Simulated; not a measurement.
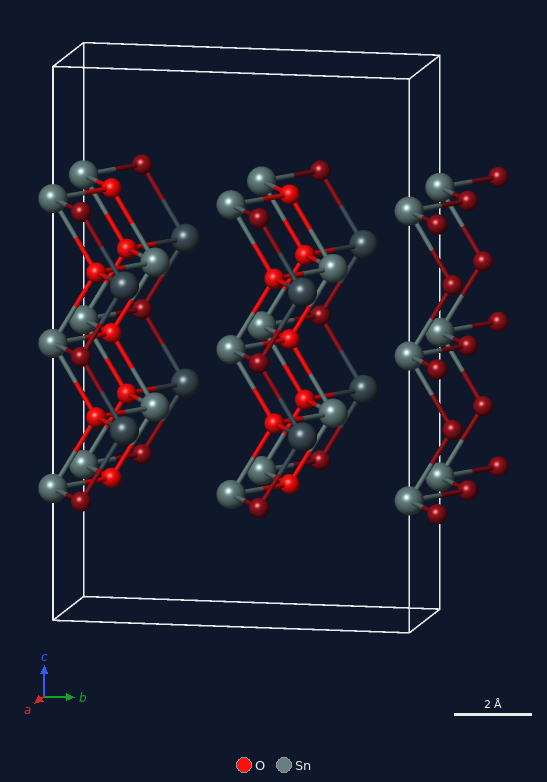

Figure 1. The input geometry (ball-and-stick view of the cell of the calculation, with the vacuum cut short, seen slightly off an axis; neighbours outside the cell are drawn fainter). An atom can appear more than once, as a periodic image. Near neighbours in the periodic cell (some may lie outside the picture): O has 3 Sn at 2.24 Å; Sn has 3 O at 2.24 Å; O has 4 Sn at 2.24 Å; Sn has 4 O at 2.24 Å.

**Run report: SnO, single-point calculation (part 1 of 2)**

System: SnO (slab, 20 atoms in the cell).
Method: DFT PBE+D3(BJ), scalar-relativistic, plane waves, PAW, no spin polarisation.

The structure derives from an entry of the Crystallography Open Database. It belongs to a series of runs on one base structure; here: (1 1 0) slab cut from the bulk. Figures and captions count atoms from 1; the log counts them from 0 in places.

**The input**
```yaml
crystal:
  lattice:
    - [3.8360583204, 0.0, 0.0]
    - [0.0, 9.5178525435, 0.0]
    - [0.0, 0.0, 22.6734672488]
  atoms:
    - { symbol: O, position: [0.4998121446, 0.1215021389, 0.3307831095] }
    - { symbol: Sn, position: [0.999887754, 0.9997679361, 0.330794373] }
    - { symbol: Sn, position: [0.0001066875, 0.4997679361, 0.3308314138] }
    - { symbol: O, position: [0.5001822969, 0.6215021389, 0.3308426773] }
    - { symbol: O, position: [0.9998197906, 0.1215021389, 0.4153751341] }
    - { symbol: Sn, position: [0.4998690718, 0.2432277863, 0.4153850006] }
    - { symbol: Sn, position: [0.5001225905, 0.7432277863, 0.4154278928] }
    - { symbol: O, position: [0.0001718718, 0.6215021389, 0.4154377593] }
    - { symbol: O, position: [0.4998093654, 0.1215021389, 0.4999702161] }
    - { symbol: Sn, position: [0.9998849748, 0.9997679361, 0.4999814796] }
    - { symbol: O, position: [0.5001795177, 0.6215021389, 0.5000297839] }
    - { symbol: Sn, position: [0.0001039083, 0.4997679361, 0.5000185204] }
    - { symbol: O, position: [0.9998170113, 0.1215021389, 0.5845622407] }
    - { symbol: Sn, position: [0.4998662926, 0.2432277863, 0.5845721072] }
    - { symbol: Sn, position: [0.5001198113, 0.7432277863, 0.5846149994] }
    - { symbol: O, position: [0.0001690925, 0.6215021389, 0.5846248659] }
    - { symbol: O, position: [0.4998065862, 0.1215021389, 0.6691573227] }
    - { symbol: Sn, position: [0.9998821956, 0.9997679361, 0.6691685862] }
    - { symbol: O, position: [0.5001767385, 0.6215021389, 0.6692168905] }
    - { symbol: Sn, position: [0.0001011291, 0.4997679361, 0.669205627] }
basis:
  ecutwfc: 420
kpoints:
  mp_grid: { grid: [9, 4, 1] }
hamiltonian:
  xc: pbe
  dispersion: d3bj
scf:
  occupations: { method: gaussian, width: 0.1 }
output:
  forces: true
  stress: true
  eigenvalues: true
efield:
  axis: 3
  dipole_correction: true
  ramp_width: 0.04
```

Machine: 2 threads of Arm Neoverse V2, 24 GiB of memory available, shared host.

Launched with:
```bash
dft run input.yaml --threads 2 --pin off --max-ram 5120MiB --backend cpu --events-out ev --progress --plain --runs-dir out
```

**What the program printed**
```
Engine: dft, aarch64-unknown-linux-gnu
Pseudopotentials: kind: paw
Pseudopotential: O, paw, valence charge 6, recommended cutoff 420 eV (normal), O.paw
Pseudopotential: Sn, paw, valence charge 14, recommended cutoff 420 eV (normal), Sn.paw
Functional definition: PBE
  parameter kappa = 0.804
  parameter beta = 0.06672455060314922
  exchange = pbe_x(kappa = kappa, mu = beta*pi^2/3)
  correlation = pbe_c(beta = beta)
Crystal: 20 atoms, lattice volume = 827.832 Å³
Basis set: ecut = 420 eV, 16197 PW (Γ), exchange–correlation on 54×128×320 points (8 copies of the dense FFT grid, shifted against one another)
Bands: 120, of which v1, the nominal top of the filled ones, is band 100 counted from 1 (99 counted from 0)
Symmetry: 1 space group operations
k-points: 19 of 36 (time reversal used)
Non-local potential: O, projectors of the file, l = 0: 2, l = 1: 2, l = 2: 1
Non-local potential: Sn, projectors of the file, l = 0: 2, l = 1: 2, l = 2: 2, l = 3: 2
PAW form: soft (Blöchl's): semilocal exchange-correlation on the pseudo side does not see the compensation charge
PAW one-centre angular grid: O, 110 points (default); XC on 64 Gauss nodes
PAW one-centre angular grid: Sn, 590 points (default); XC on 64 Gauss nodes
Initial density: superposition of atomic densities (neutral atoms: chi_scale 0, normalization atom), corrected by the library's trained network
Initial wavefunctions: pseudopotential atomic-orbital guess
Functional: x = pbe(κ = 0.804, μ = 0.2195149727645171), c = pbe(β = 0.06672455060314922)
SCF iter   1: F=—  HF=-65918.446350 eV  |F-HF|=—  |Δ(HF+E_count)|=         —  Δρ=1.95e-3  dr2=3.64e-2  ethr=1.77e-3  p=0.000 e·Å  D=7.78e-14 V/Å  ΔV_dip=-0.00 eV  dr2_dipole=1.43e-8  V_vac-E_F(+/−)=3.94/3.94 eV  ⟨swp⟩=7.3  Hψ=9199  notcnv=0  defer=4
efield: sawtooth ramp at fractional position 0.9800 (placed from the atoms, in the widest stretch of the axis that holds none; the zero of the levels goes with the place), width 0.0400; the density the first Hamiltonian is built on has a dipole p = 0.000 e·Å; the dipole correction subtracts the counter field D = 7.78e-14 V/Å, which shifts the + side's vacuum level by -0.00 eV against the − side's; the planar-averaged density in the ramp window peaks in size at 1.8e-5 e/Å³
preconditioner: auto → Resta (q_TF=auto, 2.153 Å⁻¹)  ε∞=2.1  [insulator: Δε(μ)=0.482 eV  Ē_g=17.414 eV  σ=0.100 eV  W_gap=1.00  n_scr=154 (ndim 8)  ℏωp=18.3 eV  f_vac=0.528  D(μ)=0.00/eV (n_scr^D=0)  ε∞_Penn≈2.1  vacuum switching on, ρ_ref=2.2e-2 e/Å³]
SCF iter   2: F=—  HF=-65918.460818 eV  |F-HF|=—  |Δ(HF+E_count)|=   1.45e-2  Δρ=1.57e-3  dr2=2.43e-2  ethr=1.82e-5  p=0.000 e·Å  D=1.94e-5 V/Å  ΔV_dip=-0.00 eV  dr2_dipole=8.06e-8  V_vac-E_F(+/−)=4.03/4.03 eV  ⟨swp⟩=2.8  Hψ=4694  notcnv=0  defer=15
SCF iter   3: F=—  HF=-65918.457994 eV  |F-HF|=—  |Δ(HF+E_count)|=   2.82e-3  Δρ=6.34e-4  dr2=2.82e-3  ethr=1.21e-5  p=-0.000 e·Å  D=-7.16e-6 V/Å  ΔV_dip=0.00 eV  dr2_dipole=1.02e-8  V_vac-E_F(+/−)=3.99/3.99 eV  ⟨swp⟩=2.0  Hψ=2894  notcnv=0  defer=15
SCF iter   4: F=—  HF=-65918.459270 eV  |F-HF|=—  |Δ(HF+E_count)|=   1.28e-3  Δρ=4.65e-4  dr2=2.11e-3  ethr=1.41e-6  p=0.000 e·Å  D=1.36e-5 V/Å  ΔV_dip=-0.00 eV  dr2_dipole=3.92e-8  V_vac-E_F(+/−)=4.01/4.01 eV  ⟨swp⟩=2.2  Hψ=2847  notcnv=0  defer=15
SCF iter   5: F=—  HF=-65918.459125 eV  |F-HF|=—  |Δ(HF+E_count)|=   1.45e-4  Δρ=8.03e-5  dr2=6.25e-5  ethr=1.06e-6  p=-0.000 e·Å  D=-4.01e-6 V/Å  ΔV_dip=0.00 eV  dr2_dipole=3.87e-9  V_vac-E_F(+/−)=4.01/4.01 eV  ⟨swp⟩=2.0  Hψ=2811  notcnv=0  defer=15
SCF iter   6: F=—  HF=-65918.459008 eV  |F-HF|=—  |Δ(HF+E_count)|=   1.17e-4  Δρ=4.16e-5  dr2=1.17e-5  ethr=3.13e-8  p=0.000 e·Å  D=4.12e-6 V/Å  ΔV_dip=-0.00 eV  dr2_dipole=3.57e-9  V_vac-E_F(+/−)=4.01/4.01 eV  ⟨swp⟩=2.8  Hψ=4378  notcnv=0  defer=44
SCF iter   7: F=—  HF=-65918.459015 eV  |F-HF|=—  |Δ(HF+E_count)|=   7.42e-6  Δρ=2.69e-5  dr2=5.78e-6  ethr=5.85e-9  p=-0.000 e·Å  D=-7.22e-6 V/Å  ΔV_dip=0.00 eV  dr2_dipole=1.09e-8  V_vac-E_F(+/−)=4.01/4.01 eV  ⟨swp⟩=2.1  Hψ=3104  notcnv=0  defer=44
SCF iter   8: F=—  HF=-65918.459016 eV  |F-HF|=—  |Δ(HF+E_count)|=   8.85e-7  Δρ=7.24e-6  dr2=3.08e-7  ethr=2.89e-9  p=0.000 e·Å  D=4.05e-6 V/Å  ΔV_dip=-0.00 eV  dr2_dipole=3.46e-9  V_vac-E_F(+/−)=4.01/4.01 eV  ⟨swp⟩=2.0  Hψ=2881  notcnv=0  defer=44
SCF iter   9: F=—  HF=-65918.459017 eV  |F-HF|=—  |Δ(HF+E_count)|=   5.18e-7  Δρ=3.05e-6  dr2=1.86e-7  ethr=5.00e-11  p=-0.000 e·Å  D=-1.81e-5 V/Å  ΔV_dip=0.00 eV  dr2_dipole=6.80e-8  V_vac-E_F(+/−)=4.01/4.01 eV  ⟨swp⟩=15.6  Hψ=11651  notcnv=0
SCF iter  10: F=-65918.459017 eV  HF=-65918.459017 eV  |F-HF|=9.37e-9  |Δ(HF+E_count)|=   1.51e-8  Δρ=1.31e-6  dr2=1.85e-8  ethr=5.00e-11  p=0.000 e·Å  D=4.19e-6 V/Å  ΔV_dip=-0.00 eV  dr2_dipole=3.67e-9  V_vac-E_F(+/−)=4.01/4.01 eV  ⟨swp⟩=3.7  Hψ=7701  notcnv=0
SCF 1 converged in 10 iterations: F = -65918.459017 eV  dr2 = 1.85e-8
  greatest PAW one-centre occupation: 0.993 electrons in one spin orbital (limit 2), on the Sn atom at site 11 (counted from 0), in its partial waves of l = 2
```

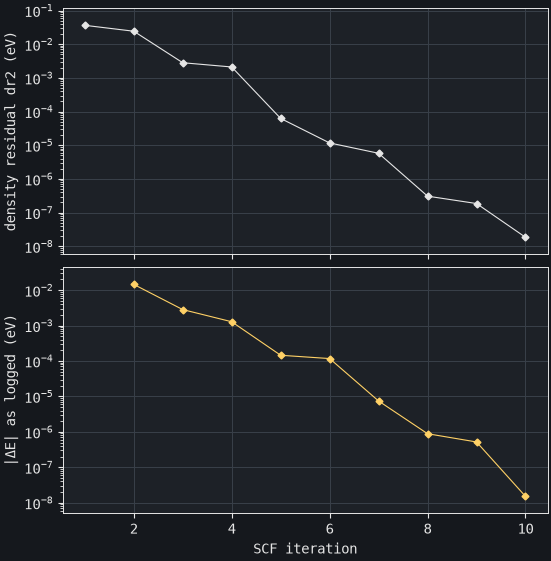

Figure 2. Convergence of the self-consistent field: density residual dr2 and size of the energy change against the SCF iteration. The residual falls at every step.

```
SCF converged after 10 iterations
Free energy (F): -65918.459017 eV
Harris-Foulkes:  -65918.459017 eV  (|F-HF|=9.37e-9)
Internal energy: -65918.459001 eV  (E = F + TS)
E sigma→0 (E₀):  -65918.459009 eV
Entropy (-TS):   -0.000016 eV (-0.001 meV/atom)
Fermi energy:    1.813536 eV
Dipole field:    D = -0.000036 V/Å  (p = -0.000164 e·Å, saw-weighted, corrected)
Work function:   Φ+ = 4.0087 eV   Φ− = 4.0079 eV
Levels:          The Fermi level and band energies are counted from a zero that moves with the ramp; work functions are not
--- Per-component energies (eV) ---
  E_band       = -2501.395132
  E_kinetic    = 3598.421299
  E_local      = -140059.005006  (includes V_loc(G=0)·N_el)
  E_nonlocal   = 158.435682
  E_hartree    = 69798.016048
  E_xc         = -4557.950054
  E_vxc        = -1893.186090  (∫ρ·V_xc dr)
  E_paw        = -42939.396397  (= ΣΔE_a)
  E_vpaw       = -3902.110416  (= ΣTr[D̂ρ^β])
  E_aug_tail   = 0.023799  (compensation charges beyond the density's cutoff)
  E_efield     = 0.000000  (sawtooth field / dipole correction)
  E_vefield    = 0.000000  (∫n·V_field dr)
  E_ewald      = 48086.559429
  E_disp       = -3.563800  (pairwise vdW)
  E_smearing   = -0.000016  (= −TS)
  E_closure    = -0.000000  (closes the sum)
  Σ components = -65918.459017   (vs F -65918.459017, Δ=0.00e0)
--- Forces (eV/Å), atoms counted from 1 ---
  atom   1  O      0.00078761    -0.30148452     0.19787867
  atom   2  Sn    -0.00050030     0.91650688     0.49957635
  atom   3  Sn     0.00049396     0.91737808     0.50131191
  atom   4  O     -0.00083254    -0.30196369     0.19617591
  atom   5  O      0.00081865    -0.25905213     0.01934984
  atom   6  Sn    -0.00037724    -0.40876822    -0.71263853
  atom   7  Sn     0.00037676    -0.40772870    -0.71176875
  atom   8  O     -0.00082005    -0.25944010     0.01604827
  atom   9  O      0.00140740     0.10248887     0.00055940
  atom  10  Sn    -0.00065719     0.00200927    -0.00078717
  atom  11  O     -0.00140742     0.10248931    -0.00048105
  atom  12  Sn     0.00065712     0.00200880     0.00073121
  atom  13  O      0.00082036    -0.25943368    -0.01597802
  atom  14  Sn    -0.00037675    -0.40773025     0.71172747
  atom  15  Sn     0.00037726    -0.40877032     0.71259724
  atom  16  O     -0.00081834    -0.25904523    -0.01927914
  atom  17  O      0.00083254    -0.30197937    -0.19615803
  atom  18  Sn    -0.00049402     0.91739279    -0.50132691
  atom  19  O     -0.00078763    -0.30149984    -0.19786104
  atom  20  Sn     0.00050025     0.91652140    -0.49959131
  max |Σ_I F_I| component: 1.01e-4 eV/Å
--- Stress (GPa, compression-positive) ---
       -2.275611       0.000000       0.000077
        0.000000      -1.242753      -0.000001
        0.000077      -0.000001      -1.047179
  P = ⅓ Tr σ = -1.5218 GPa (-15.218 kbar)
--- Band table (eV; the first three rows and the last of 19) ---
```

Timing: the PBE+D3(BJ) single point behind this (20 atoms in its input) took 2.1 min on 2 threads of Arm Neoverse V2. The machine was shared with other jobs. The program was a development build.
